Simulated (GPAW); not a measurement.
System: CsCl-type TlI, space group Pm-3m, 2 atoms in the cell.

Space group Pm-3m (No. 221). a = 4.198 Å, b = 4.198 Å, c = 4.198 Å, α = 90.00°, β = 90.00°, γ = 90.00°
| atom | site | symmetry | x | y | z |
| --- | --- | --- | --- | --- | --- |
| Tl | 1a | m-3m | 0.0000 | 0.0000 | 0.0000 |
| I | 1b | m-3m | 0.5000 | 0.5000 | 0.5000 |

GPAW; PBEsol, PAW data sets generated in the run's folder for this functional, no spin polarisation, no spin-orbit coupling, 6×6×6 k mesh, 600 eV cutoff, Fermi-Dirac smearing of 0.05 eV.

What does the calculation give for the electronic structure? The path is Γ–X–M–Γ–R–X|M–R.

A semiconductor. The gap along this path is 1.49 eV and indirect, from the valence-band top between Γ and R to the conduction-band bottom at R; the smallest direct gap is 1.82 eV, at X. At X the top valence band lies only 0.07 eV lower. The direct gaps are 3.31 eV at R and 1.82 eV at X.

Spin-orbit coupling is left out, which matters for Tl and I.

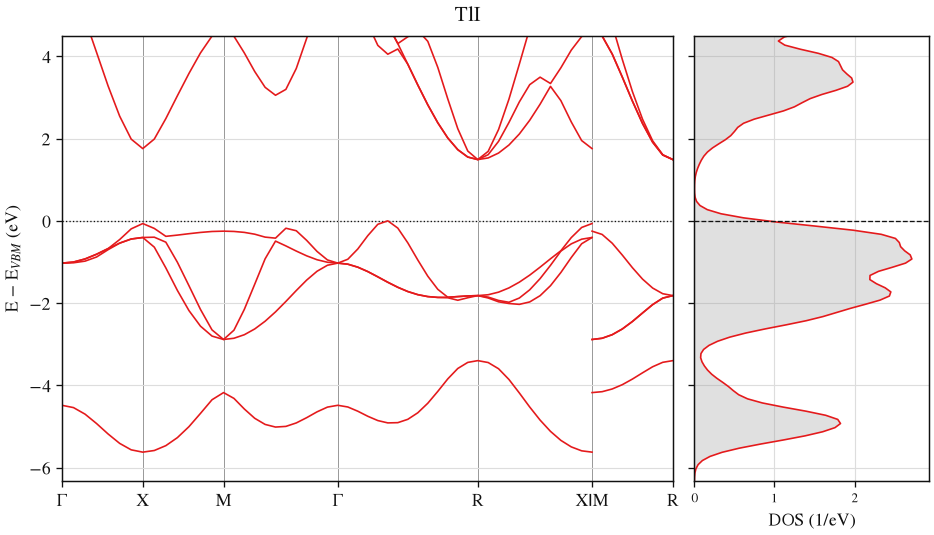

Band structure and density of states. Energies are counted from the top of the valence band. The DOS curve is built from the levels of the k mesh with Gaussians 0.55 eV wide, which also blur the band edges; ripples of that width can come from the mesh.

The PBEsol band structure behind this (2 atoms in its input) took 27 s (wall time) on one thread of Intel Xeon 6975P-C (Granite Rapids). The host was shared with other jobs, which can slow a run.
